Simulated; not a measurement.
## Molecular dynamics, with input and output: NaP₂H₅O₆ (part 2 of 2)

The same run, continued: NaP₂H₅O₆ (Cc, 28 atoms in the cell); DFT PBE, scalar-relativistic, plane waves, PAW, no spin polarisation; cutoff 420 eV, 2×2×1 k-mesh, Fermi–Dirac smearing of 0.05 eV. The structure derives from a Materials Project entry. One setting was made poor on purpose. It belongs to a series of runs on one base structure; here: dynamics from the start.

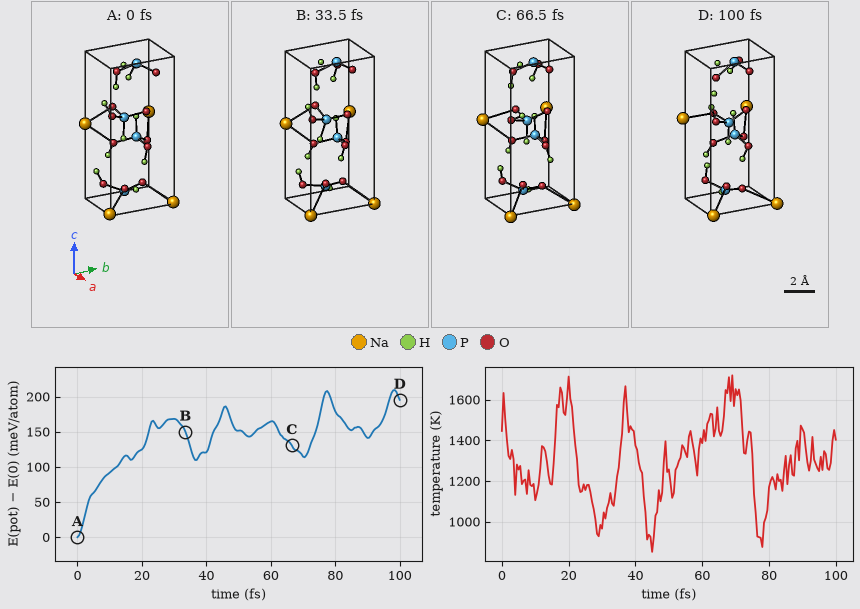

Frames of the molecular dynamics (ball-and-stick, reduced simulation cell, seen slightly off an axis) above the curves, on which the letters mark them. The trajectory kept here has 201 frames over 100 fs. The temperature starts at 1446 K, ranges from 852 to 1720 K and averages 1334 K over the second half. The potential energy ends 195.5 meV/atom above its first value. With the common drift removed, the root-mean-square displacement is 0.48 Å, and H3 has moved furthest (1.09 Å).

```
SCF converged after 2 iterations
Free energy (F): -12968.927085 eV
Harris-Foulkes:  -12968.927930 eV  (|F-HF|=8.45e-4)
Internal energy: -12968.927085 eV  (E = F + TS)
E sigma→0 (E₀):  -12968.927085 eV
Fermi energy:    3.140757 eV
--- Per-component energies (eV) ---
  E_band       = -1073.088826
  E_kinetic    = 2787.370312
  E_local      = -9495.588458  (includes V_loc(G=0)·N_el)
  E_nonlocal   = 945.364886
  E_hartree    = 3413.753537
  E_xc         = -1301.283580
  E_vxc        = -1591.199113  (∫ρ·V_xc dr)
  E_paw        = -4706.917693  (= ΣΔE_a)
  E_vpaw       = -546.732750  (= ΣTr[D̂ρ^β])
  E_aug_tail   = 0.018275  (compensation charges beyond the density's cutoff)
  E_ewald      = -4611.644364
  E_smearing   = -0.000000  (= −TS)
  E_closure    = -0.000000  (closes the sum)
  Σ components = -12968.927085   (vs F -12968.927085, Δ=0.00e0)
--- Forces (eV/Å), atoms counted from 1 ---
  atom   1  Na    -0.65122692     0.10081398     0.60835586
  atom   2  Na     0.52639643     0.25213199    -0.00052280
  atom   3  H     -2.13731365     0.19938118     0.66731216
  atom   4  H     -0.23294357    -0.96995786     1.11351790
  atom   5  H     -0.34613457    -0.36873745    -0.73370958
  atom   6  H     -0.61977961    -0.57317405     1.02883237
  atom   7  H     -1.34752925     0.66441122    -0.59051569
  atom   8  H     -0.65177713    -1.23928927    -1.22533671
  atom   9  H     -0.43141749     0.03275778     0.08893671
  atom  10  H     -0.36183863    -0.90264784    -0.24972272
  atom  11  H      1.32088345     0.93814921     1.23229165
  atom  12  H     -0.06919181    -0.82321829     1.33158847
  atom  13  P      3.51515116    -1.23320895     3.40334049
  atom  14  P      1.30366559     2.26825408     0.04588055
  atom  15  P      5.57656607    -3.69140785     1.87622692
  atom  16  P      3.99767336     1.42734603    -4.20845955
  atom  17  O      0.86282860    -1.42106027     0.26395133
  atom  18  O      0.25052710     1.08677163     0.65572403
  atom  19  O     -1.12432645     1.05231916    -1.31676963
  atom  20  O      0.42314461    -0.31131261    -0.47120720
  atom  21  O     -0.53916857    -1.58264606    -1.74003261
  atom  22  O     -1.22940266     0.25294275    -0.25022939
  atom  23  O     -4.00771295     0.77033107    -1.38588012
  atom  24  O     -0.28772529     4.70457963     2.42131169
  atom  25  O     -1.12690076    -1.45502860    -2.16915504
  atom  26  O     -1.69429201    -1.08526136    -0.81438794
  atom  27  O     -1.85312940     0.99362854     0.76911506
  atom  28  O      1.01104385     0.77690480    -0.42262662
  max |Σ_I F_I| component: 1.36e-1 eV/Å
--- MD trajectory: 200 steps, t = 0.0 → 100.0 fs ---
  final state: T = 1403.5 K   F+E_penalty+E_count = -12968.92708514 eV   E_kin = 5.079652 eV
```

Trajectory as extended XYZ (Å, eV, eV/Å), 4 of the 201 frames kept, from step=0 to step=200
```
28
Lattice="5.3378 -3.0429 0.0000 5.3378 3.0429 0.0000 -0.1488 0.0000 10.0856" Properties=species:S:1:pos:R:3:forces:R:3 step=0 time_fs=0.0 energy=-12974.40044 temperature=1446.4
Na    5.2918    2.9357    4.9438   -0.0134  -0.0190   0.0201
Na    5.2174   -2.9357    9.9866   -0.0134   0.0190   0.0201
H     6.9671    0.0131    9.6411    0.0085   0.0108   0.5464
H     7.0414   -0.0131    4.5983    0.0085  -0.0108   0.5464
H     3.5326   -0.0162    0.4107    0.0058   0.0214  -0.5605
H     3.4582    0.0162    5.4535    0.0058  -0.0214  -0.5605
H     8.7588   -0.9417    2.3357   -0.1931   0.2188  -0.4062
H     7.0462    1.9028    2.3188   -0.1200  -0.2282  -0.4108
H     6.9718   -1.9028    7.3616   -0.1200   0.2282  -0.4108
H     8.6844    0.9417    7.3784   -0.1931  -0.2188  -0.4062
H     5.0441    0.9572    7.8258   -0.3666   0.0218   0.5177
H     5.1185   -0.9572    2.7830   -0.3666  -0.0218   0.5177
P     7.0595   -0.0357    0.9789   -0.2233  -0.2143   0.5509
P     6.9851    0.0357    6.0217   -0.2234   0.2143   0.5509
P     3.3534   -0.0334    9.0669   -0.1055  -0.1498  -0.4966
P     3.4278    0.0334    4.0241   -0.1055   0.1498  -0.4966
O     8.5595   -0.3960    1.4023   -0.6487  -0.0578   0.2706
O     6.7178    1.4800    1.3713    0.4083  -0.4916   0.2750
O     5.9972   -1.0513    1.4459    0.7731   0.8180  -0.3127
O     6.6434   -1.4800    6.4141    0.4083   0.4916   0.2750
O     8.4851    0.3960    6.4451   -0.6487   0.0578   0.2706
O     5.9228    1.0513    6.4886    0.7731  -0.8180  -0.3127
O     1.9526    0.4668    8.6141    0.9504  -0.2149   0.2270
O     3.7587   -1.4605    8.5927   -0.2922   0.9017   0.2148
O     4.5176    1.0528    8.7263   -0.1834  -0.5278  -0.4363
O     3.8331    1.4605    3.5499   -0.2922  -0.9016   0.2148
O     2.0270   -0.4668    3.5713    0.9505   0.2149   0.2270
O     4.5920   -1.0528    3.6836   -0.1834   0.5277  -0.4362
28
Lattice="5.3378 -3.0429 0.0000 5.3378 3.0429 0.0000 -0.1488 0.0000 10.0856" Properties=species:S:1:pos:R:3:forces:R:3 step=67 time_fs=33.5 energy=-12970.19679 temperature=1078.2
Na    5.1716    3.1318    4.9739    0.1064  -0.8298   0.4047
Na    5.1116   -2.8518   10.1010   -0.0746  -0.1733   0.0030
H     7.4460   -0.1218    9.4868   -1.4872   0.7744   1.8879
H     7.0859   -0.1300    4.7051   -0.4852   0.8091  -0.2487
H     3.7718   -0.1885    0.1697   -1.4983   0.3499  -1.7009
H     3.6492    0.1711    5.5373   -0.6666  -0.4627  -0.6835
H     8.7025   -0.9229    2.3761   -0.2659   1.1103  -1.2392
H     6.8390    1.4587    2.3405    0.1183   0.5373  -0.4792
H     7.1901   -1.8413    7.1121    0.0535  -0.8808   2.3525
H     8.7277    0.8513    7.4455   -0.7186   0.4849  -0.5601
H     4.8777    0.9549    7.8537    0.9125   1.3263   1.0566
H     4.9178   -1.1836    2.9933    0.7901   0.2484  -2.5675
P     7.0766   -0.0668    0.8664    4.9720  -0.6085  -1.1680
P     6.9056    0.0423    6.0819    5.8636   0.1868  -1.4591
P     3.2472    0.0534    8.7296    2.2257  -0.0331   7.6584
P     3.2903   -0.0579    4.1513    3.6071   0.8108  -1.4134
O     8.5562   -0.0704    1.5531   -0.1969  -1.9468   1.0867
O     6.6048    1.3303    1.3610   -1.3710   1.0038   0.0600
O     6.3312   -1.2865    1.1938   -1.7229  -0.8277   0.4607
O     6.8201   -1.4932    6.3014   -1.6704  -0.3343  -1.5714
O     8.4419    0.4694    6.5080   -1.6633  -2.4974  -2.5717
O     6.0146    1.0581    6.6100   -2.9255   1.2520   0.7493
O     1.8767    0.6408    8.5766    0.1146  -0.0380  -0.8869
O     3.6502   -1.3215    8.2722    1.1685   0.9259   0.4425
O     4.5195    1.1821    8.8049   -1.2824  -1.6392  -3.3784
O     3.6939    1.2601    3.4272   -0.0979  -0.6602   0.7826
O     2.0037   -0.6630    3.7408   -1.2856  -0.6307   0.4983
O     4.6127   -1.2249    3.8724   -2.5451   1.7542   2.5601
28
Lattice="5.3378 -3.0429 0.0000 5.3378 3.0429 0.0000 -0.1488 0.0000 10.0856" Properties=species:S:1:pos:R:3:forces:R:3 step=133 time_fs=66.5 energy=-12970.73807 temperature=1519.7
Na    5.3362    3.0841    4.7319    0.2212  -0.7988   0.8023
Na    5.0583   -2.8923   10.2272    0.5457   0.0767  -0.5445
H     7.3926    0.1121    9.6623   -0.2269   0.0649  -0.2453
H     7.0927   -0.0588    4.6125   -0.3931  -0.0320  -1.0537
H     3.7875   -0.2818    0.3802   -0.1829   0.9793  -1.0403
H     3.2091   -0.1320    5.6998   -0.4279   0.1495  -0.5777
H     8.9290   -0.5687    2.3723   -1.6147   1.0027  -1.8936
H     6.8657    1.3754    2.3292   -1.0123   1.0405  -1.6442
H     6.4615   -1.8205    7.2983    0.8397   0.9651  -0.4319
H     8.5708    0.9731    7.1197    0.8394   0.1756   0.6701
H     4.7241    0.8434    7.6533    0.4625   1.2759   1.5443
H     4.0301   -1.7862    3.5672    0.9857   0.7905  -0.1929
P     7.2191   -0.0627    0.9253   -2.4653  -0.4193  -2.3770
P     6.9821    0.1202    5.9544    1.4203  -2.6581   1.8316
P     3.3462    0.0423    9.0421   -0.0215  -1.5338   0.7586
P     3.1742   -0.0924    4.2679    2.1030   3.8801  -1.7400
O     8.5884    0.1533    1.5530    4.8224  -2.1303   4.1851
O     6.4823    1.2598    1.3381    0.1206   0.7641   2.0801
O     6.4607   -1.2822    1.2199   -0.4223  -0.9733   0.5469
O     6.6823   -1.4062    6.3920   -0.5776  -0.5493  -0.2760
O     8.5324    0.3418    6.3135   -1.0604   0.4542  -0.3418
O     6.0302    1.0674    6.5567   -0.7546   1.2495  -0.4523
O     1.8906    0.4805    8.9021    0.8934   0.0034  -0.3610
O     3.7715   -1.3191    8.3935   -0.3447   1.1798   0.0138
O     4.4618    1.2044    8.5993   -1.2445  -1.8371  -0.8401
O     3.5422    1.4144    3.7777   -0.3133  -2.6425   1.0269
O     1.9537   -0.6834    3.5604    0.6832  -0.1862   1.2497
O     4.5761   -1.0483    3.9918   -2.8928  -0.3063  -0.7254
28
Lattice="5.3378 -3.0429 0.0000 5.3378 3.0429 0.0000 -0.1488 0.0000 10.0856" Properties=species:S:1:pos:R:3:forces:R:3 step=200 time_fs=100.0 energy=-12968.92708 temperature=1403.5
Na    5.5410    2.8104    4.5526   -0.6512   0.1008   0.6084
Na    5.0301   -3.0088   10.0881    0.5264   0.2521  -0.0005
H     8.0783   -0.1362    9.7214   -2.1373   0.1994   0.6673
H     7.2459    0.1956    4.4289   -0.2329  -0.9700   1.1135
H     4.0219   -0.0299    0.2648   -0.3461  -0.3687  -0.7337
H     3.1290    0.1842    5.7428   -0.6198  -0.5732   1.0288
H     8.9059   -0.8352    2.8195   -1.3475   0.6644  -0.5905
H     7.0286    1.8093    1.8648   -0.6518  -1.2393  -1.2253
H     7.0882   -1.6206    7.2087   -0.4314   0.0328   0.0889
H     8.7830    1.2704    7.4042   -0.3618  -0.9026  -0.2497
H     4.3011    1.1363    7.4982    1.3209   0.9381   1.2323
H     4.6179   -0.7326    3.1305   -0.0692  -0.8232   1.3316
P     7.3143   -0.1389    0.8414    3.5152  -1.2332   3.4033
P     7.1211    0.1286    5.8904    1.3037   2.2683   0.0459
P     3.3294    0.0367    9.0004    5.5766  -3.6914   1.8762
P     3.1478    0.0207    4.3931    3.9977   1.4273  -4.2085
O     8.5275    0.0587    1.9268    0.8628  -1.4211   0.2640
O     6.5765    1.2695    1.0616    0.2505   1.0868   0.6557
O     6.6238   -1.4136    1.2760   -1.1243   1.0523  -1.3168
O     6.5933   -1.3074    6.4131    0.4231  -0.3113  -0.4712
O     8.5353    0.4679    6.4637   -0.5392  -1.5826  -1.7400
O     6.1801    1.2299    6.2826   -1.2294   0.2529  -0.2502
O     1.9968    0.5526    9.0638   -4.0077   0.7703  -1.3859
O     3.7129   -1.5309    8.4223   -0.2877   4.7046   2.4213
O     4.3974    1.1943    8.5178   -1.1269  -1.4550  -2.1692
O     3.8209    1.4486    3.9988   -1.6943  -1.0853  -0.8144
O     2.1385   -0.5746    3.4521   -1.8531   0.9936   0.7691
O     4.3719   -1.0389    4.0679    1.0110   0.7769  -0.4226
```

The run was set up as follows.

The input
```yaml
accuracy: low
crystal:
  lattice:
    - [5.337825, -3.04288, 0.0]
    - [5.337825, 3.04288, 0.0]
    - [-0.148795, 0.0, 10.085559]
  atoms:
    - { symbol: Na, position: [0.020124, 0.984912, 0.490184] }
    - { symbol: Na, position: [0.984912, 0.020124, 0.990184] }
    - { symbol: H, position: [0.663783, 0.668087, 0.955934] }
    - { symbol: H, position: [0.668087, 0.663783, 0.455934] }
    - { symbol: H, position: [0.334133, 0.328806, 0.040721] }
    - { symbol: H, position: [0.328806, 0.334133, 0.540721] }
    - { symbol: H, position: [0.978414, 0.668932, 0.231585] }
    - { symbol: H, position: [0.350562, 0.975902, 0.22991] }
    - { symbol: H, position: [0.975902, 0.350562, 0.72991] }
    - { symbol: H, position: [0.668932, 0.978414, 0.731585] }
    - { symbol: H, position: [0.326015, 0.640585, 0.775937] }
    - { symbol: H, position: [0.640585, 0.326015, 0.275937] }
    - { symbol: P, position: [0.668491, 0.65675, 0.097062] }
    - { symbol: P, position: [0.65675, 0.668491, 0.597062] }
    - { symbol: P, position: [0.332133, 0.321152, 0.898997] }
    - { symbol: P, position: [0.321152, 0.332133, 0.398997] }
    - { symbol: O, position: [0.868783, 0.738656, 0.139042] }
    - { symbol: O, position: [0.387967, 0.874344, 0.135966] }
    - { symbol: O, position: [0.736508, 0.391017, 0.14336] }
    - { symbol: O, position: [0.874344, 0.387967, 0.635966] }
    - { symbol: O, position: [0.738656, 0.868783, 0.639042] }
    - { symbol: O, position: [0.391017, 0.736508, 0.64336] }
    - { symbol: O, position: [0.118098, 0.271521, 0.854101] }
    - { symbol: O, position: [0.603943, 0.123964, 0.85198] }
    - { symbol: O, position: [0.262235, 0.608224, 0.865231] }
    - { symbol: O, position: [0.123964, 0.603943, 0.35198] }
    - { symbol: O, position: [0.271521, 0.118098, 0.354101] }
    - { symbol: O, position: [0.608224, 0.262235, 0.365231] }
basis:
  ecutwfc: 420.0
kpoints:
  mp_grid: { grid: [2, 2, 1] }
hamiltonian:
  xc: pbe
scf:
  occupations: { method: fermi_dirac, width: 0.05 }
  lower_state_search: "off"
  convergence: { dr2_threshold: 0.1 }
md:
  timestep: 0.5
  n_steps: 200
  ensemble: nvt_langevin
  temperature: 1500.0
  initial_velocities: maxwell_boltzmann
  seed: 990166
  friction: 0.05
```

Launch command:
```bash
dft run input.yaml --threads 1 --pin off --max-ram 3072MiB --backend cpu --events-out ev --progress --plain --runs-dir out
```

Key numbers

```csv
quantity,value
outcome,finished
mean temperature over the second half,1334 K
trajectory,"200 steps, 100 fs"
ensemble,nvt_langevin
temperature in the input,1500.0 K
time step,0.5 fs
space group of the start (tolerance 0.01 Å),Cc (9)
electrons treated,120
potential energy (free energy of the electrons) (last step),−12968.9271 eV
Fermi energy (last step),3.141 eV
largest force (length of the vector) (last step),6.946 eV/Å
hardware,"1 thread of Arm Neoverse V1, 24 GiB of memory available, shared host"
wall time,10 min
peak memory,0.61 GiB
```

Remarks

Notes on the run: the SCF threshold is loose for the printed forces. A deliberately poor setting: loose scf. The input asks for low accuracy. The k-point mesh is coarse for a cell of this size, so the results may not be converged. So short a trajectory is not equilibrated. The logged temperature at the start can lie below the typed one, since it is counted over all degrees of freedom.
